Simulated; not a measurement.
Given this structure:

```xyz
2
Lattice="2.8810 0.0000 0.0000 0.0000 2.8810 0.0000 0.0000 0.0000 2.6505" Properties=species:S:1:pos:R:3 pbc="T T T"
Al    0.0000    0.0000    0.0000
Ni    1.4405    1.4405    1.3253
```

**What does this file describe?**

The solid is AlNi. The space group is P4/mmm (No. 123); the lattice is primitive tetragonal. There are 2 atoms in the cell: 1 Al, 1 Ni. Each Al atom is coordinated by eight Ni and two Al (2.43 Å to Ni, 2.65 Å to Al). The Ni atoms are each bonded to eight Al and two Ni (2.43 Å to Al, 2.65 Å to Ni). The bonds build a three-dimensional framework.

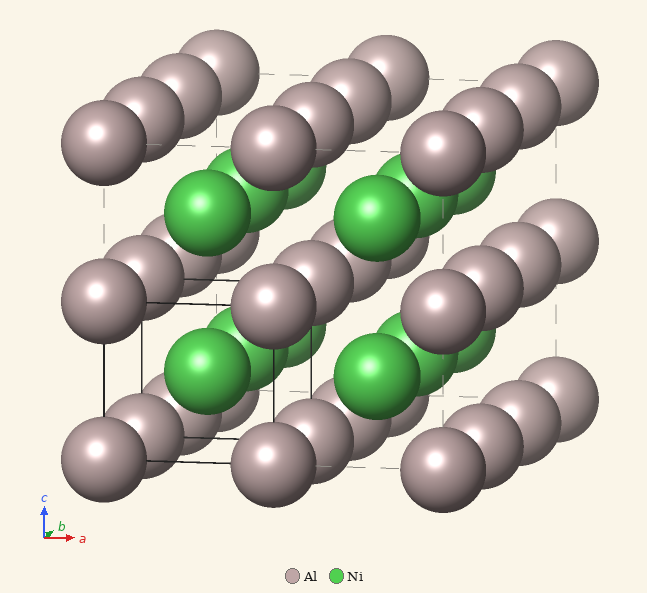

Shown here is a spheres-only view of the crystal, taken slightly off an axis. A 2×3×2 array of cells is drawn; the conventional unit cell has the solid edges.

It goes back to a structure as deposited in the Crystallography Open Database. The cell was then strained or its atoms displaced on purpose. A calculation with the program used it as input.

At this level of theory the cell isn't at rest (compressed, at 19 GPa), so its distances can differ from those at equilibrium, the more so the softer the solid.

The PBE single point behind this (2 atoms in its input) took 6.9 s (wall time) on one thread (processor not recorded). The program was a development build.
